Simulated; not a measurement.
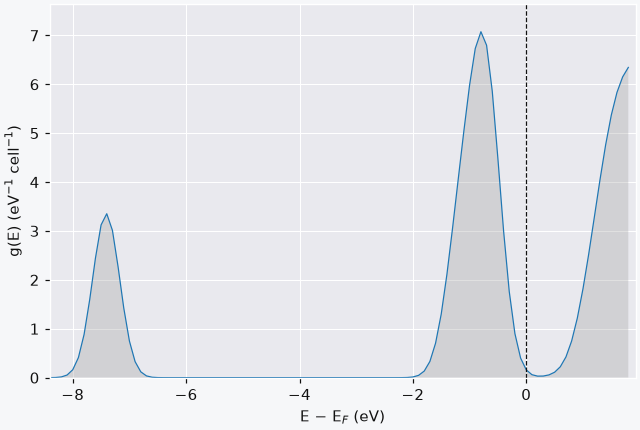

Density of states. Energies are counted from the Fermi level. The DOS curve is built from the levels of the k mesh with Gaussians 0.55 eV wide, which also blur the band edges; ripples of that width can come from the mesh.

This input was run:

```
crystal:
  lattice:
    - [0.0, 4.6072603435, 4.6072603435]
    - [4.6072603435, 0.0, 4.6072603435]
    - [4.6072603435, 4.6072603435, 0.0]
  atoms:
    - { symbol: Cs, position: [0.75, 0.75, 0.75] }
    - { symbol: Cs, position: [0.25, 0.25, 0.25] }
    - { symbol: Cs, position: [0.5, 0.5, 0.5] }
    - { symbol: Sb, position: [0.0, 0.0, 0.0] }
kpoints:
  mp_grid: { grid: [6, 6, 6] }
  band_path:
    path:
      - [[0.0, 0.0, 0.0], [0.5, 4.070456515097e-17, 0.5], [0.625, 0.25, 0.625]]
      - [[0.375, 0.375, 0.75], [0.0, 0.0, 0.0], [0.5, 0.5, 0.5], [0.5, 0.25, 0.75], [0.5, 4.070456515097e-17, 0.5]]
    npoints: 10
hamiltonian:
  xc: pbe
scf:
  occupations: { method: fermi_dirac, width: 0.02 }
  n_extra_bands: 5
output:
  forces: true
  stress: true
  eigenvalues: true
```

System: Cs₃Sb, space group Fm-3m, 4 atoms in the primitive cell, relaxed with r2SCAN.

Level of theory: PBE, built-in PAW set, no spin polarisation, no spin-orbit coupling, 6×6×6 k mesh, 420 eV cutoff.

Metal or insulator, going by the density of states?

There is a gap; over the k points computed it is 0.75 eV (indirect; the smallest direct gap on the k mesh is 1.15 eV).

Where is the tallest peak of the filled states in the window?

Within the window shown, the tallest peak of the filled states lies 0.4 eV under the valence-band top, at about 7.1 states per eV and cell.

Spin-orbit coupling is left out, which matters for Cs and Sb. LDA, GGA and most meta-GGA functionals understate gaps. The cell comes from a database of computed structures, and whether it is the stable form of this composition wasn't checked.

Time and hardware: the PBE band structure behind this (4 atoms in its input) took 4.6 s of wall time on 2 threads of Intel Xeon Platinum 8488C (Sapphire Rapids). Command: `dft run input.yaml --threads 2 --pin off --max-ram 2211MiB --backend cpu --events-out ev --progress --plain --runs-dir out`. The host was shared, so the time is rough. The program was a development build.
